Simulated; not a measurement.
The input:

```
crystal:
  lattice:
    - [0.0, 3.851581, 0.0]
    - [3.851581, 0.0, 0.0]
    - [1.925791, 1.925791, -6.458749]
  atoms:
    - { symbol: Sr, position: [0.3409, 0.3409, 0.3182] }
    - { symbol: Sr, position: [0.6591, 0.6591, 0.6818] }
    - { symbol: Zn, position: [0.0, 0.0, 0.0] }
    - { symbol: "N", position: [0.1449, 0.1449, 0.7102] }
    - { symbol: "N", position: [0.8551, 0.8551, 0.2898] }
  symmetry: { tolerance: 0.0003 }
kpoints:
  mp_grid: { grid: [7, 7, 4], shift: [0, 0, 0] }
  band_path:
    path:
      - [0.0, 0.0, 0.0]
      - [0.5, 0.5, 0.5]
      - [0.5, 0.5, 0.25]
      - [0.0, 0.5, 0.0]
      - [0.0, 0.0, 0.0]
      - [0.0, 0.0, -0.5]
      - [0.0, 0.455548, -0.272226]
    npoints: 8
magnetization:
  spin_polarized: false
scf:
  occupations: { method: fermi_dirac }
  lower_state_search: "off"
  max_iter: 200
hamiltonian:
  pseudopotentials: { kind: paw }
  xc: pbe
basis:
  ecutwfc: 420
  fft_grid_basis: typed
output:
  forces: true
  stress: true
  eigenvalues: true
  bader: true
  populations: true
  elf: true
  write_potential: true
  volumetric_format: npy
  dos:
    e_range: [-12, 8]
    de: 0.05
    projected: { site_lists: { "N": ["N"], Sr: [Sr], Zn: [Zn] } }
checkpoint:
  read: saved_state
```

Predict the main features of the band structure. The path is Γ–X–P–N–Γ–M–S.

The bands leave a gap. The gap along this path is 0.72 eV and direct: both edges lie at Γ. Two bands meet at the valence-band top at Γ: it is doubly degenerate (spin aside). The top valence band spans 0.9 eV and the lowest conduction band 1.6 eV. The direct gaps are 0.72 eV at Γ, 1.39 eV at X and 1.99 eV at S.

The atoms aren't at rest in this cell (largest force 0.6 eV/Å), so the relaxed material can differ.

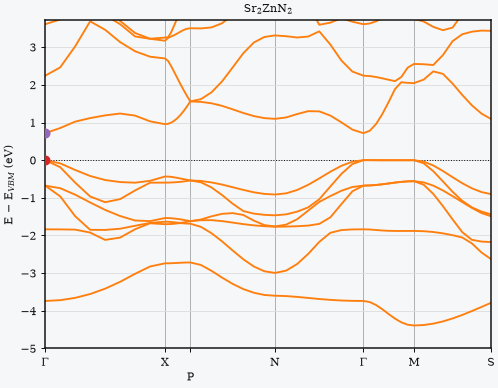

Band structure. Energies are counted from the top of the valence band. The path runs straight from each named point to the next.

The run behind this (5 atoms in its input) took 39 s of wall time on one thread (processor not recorded). The program was a development build.
